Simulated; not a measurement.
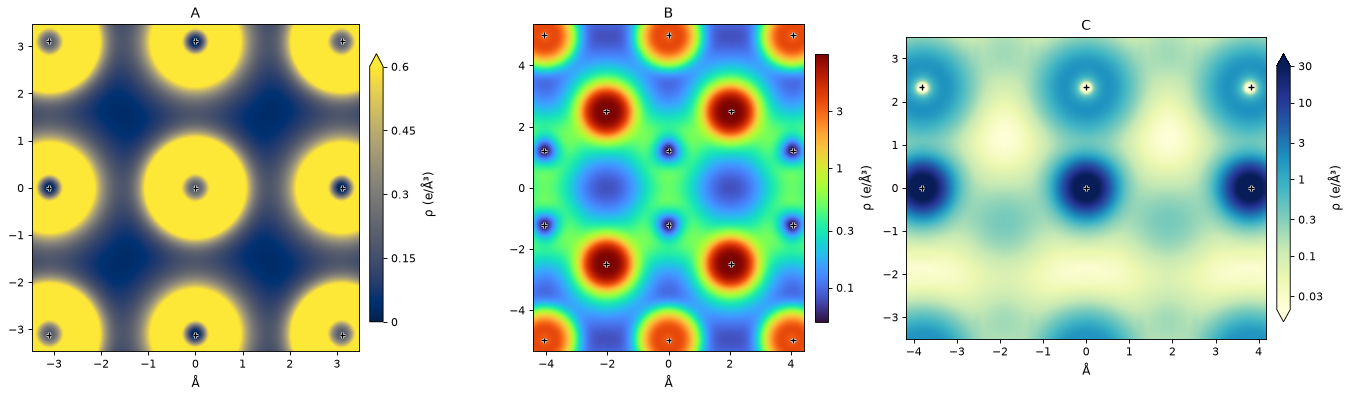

The valence pseudo-density of 3 systems, each on a plane through atoms (crosses mark nuclei in the plane).

These are results of DFT PBE, scalar-relativistic, plane waves, PAW, not measurements.

System 1: BaS, the (100) plane of the conventional cell. Space group Fm-3m; changed on purpose from its base cell (volume × 0.91); computed pressure about 5 GPa in this cell.

System 2: YSi₂Ir₂, the (100) plane of the conventional cell. Space group I4/mmm; computed without spin polarisation.

```
CELL_PARAMETERS angstrom
4.07823 0.00000 0.00000
0.00000 4.07823 0.00000
0.00000 0.00000 9.98703
ATOMIC_POSITIONS crystal
Y 0.00000 0.00000 0.00000
Y 0.50000 0.50000 0.50000
Si 0.00000 0.00000 0.37858
Si 0.50000 0.50000 0.87858
Si 0.00000 0.00000 0.62142
Si 0.50000 0.50000 0.12142
Ir 0.00000 0.50000 0.25000
Ir 0.50000 0.00000 0.75000
Ir 0.50000 0.00000 0.25000
Ir 0.00000 0.50000 0.75000
```

System 3: CuCl, the (100) plane of the conventional cell. Space group P6₃mc; computed without spin polarisation.

```xyz
4
Lattice="3.8208 0.0000 0.0000 -1.9104 3.3089 0.0000 0.0000 0.0000 6.3127" Properties=species:S:1:pos:R:3 pbc="T T T"
Cu    0.0000    2.2059    0.0479
Cu    1.9104    1.1030    3.2043
Cl    0.0000    2.2059    2.3825
Cl    1.9104    1.1030    5.5388
```

> Match each panel to its system.

Panel A is system 1, BaS: the plane holds Ba and S. Ba–S (3.11 Å): the density is about 0.18 e/Å³ at the midpoint. Panel B is system 2, YSi₂Ir₂: the plane holds Y, Si and Ir. Si–Ir (2.41 Å): the density is about 0.62 e/Å³ at the midpoint. Panel C is system 3, CuCl: the plane holds Cu and Cl. Cu–Cl (2.33 Å): ρ is about 0.43 e/Å³ halfway.

Wall times: PBE single point (2 atoms), 1.8 s on one thread; PBE cell relaxation (2 runs, 4 to 5 atoms), 28 s to 1.9 min each on 1 to 4 threads. They ran on various Arm Neoverse and Intel Xeon processors. Launch command of the longest: `dft run input.yaml --threads 1 --pin off --max-ram 2560MiB --backend cpu --events-out ev --progress --plain --runs-dir out`. Each time covers all that its run computed. The hosts were shared, so the times are rough. The program was a development build.
